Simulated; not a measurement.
System: TlCl, space group Fm-3m (No. 225).

Input of the run:
```
crystal:
  lattice:
    - [0.0, 2.6688000206, 2.6688000206]
    - [2.6688000206, 0.0, 2.6688000206]
    - [2.6688000206, 2.6688000206, 0.0]
  atoms:
    - { symbol: Tl, position: [0.0, 0.0, 0.0] }
    - { symbol: Cl, position: [0.5, 0.5, 0.5] }
basis:
  ecutwfc: 420
kpoints:
  mp_grid: { grid: [8, 8, 8] }
hamiltonian:
  xc: pbesol
scf:
  occupations: { method: fixed }
output:
  eigenvalues: true
phonons:
  method: dfpt
  dielectric: true
  rigid_motions: translations
  eigenvectors: true
```

Computed with an electronic-structure code: optical phonons of an insulator on the approach to the zone centre along x, y and z with the field of polar modes, imaginary frequencies are negative; plane waves with PAW datasets. Level: PBEsol, no spin polarisation.

| setting | value |
| --- | --- |
| wave cutoff | 420 eV |
| k mesh | 8×8×8 |
| occupations | fixed |
| pressure | 41 GPa |

Predict the polar optical modes, transverse and longitudinal, approaching the zone centre along x.

The transverse (TO, twofold) lines lie at 232.4 and the longitudinal (LO) ones at 264.0 cm⁻¹, the same along x, y and z by the cubic symmetry.

| at | frequency (cm⁻¹) | degeneracy | dipole strength ((D/Å)²/amu) |
| --- | --- | --- | --- |
| x | 232.4 | 2 | 13.2 |
| x | 264.0 | 1 | 6.58 |

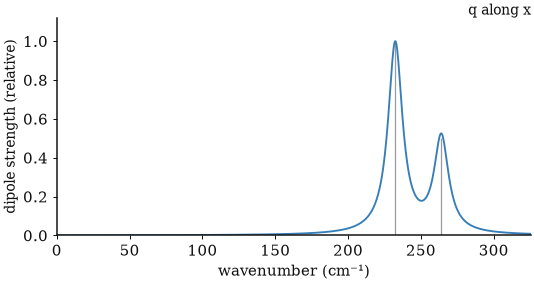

Lines are broadened by Lorentzians of 12 cm⁻¹ full width; the spectrum is scaled to its strongest line.

Caveats: response not fully shown to be converged on the k mesh; gap may have closed between mesh points.

The PBEsol phonon run behind this took 93 s on one thread (processor not recorded). The program was a development build.
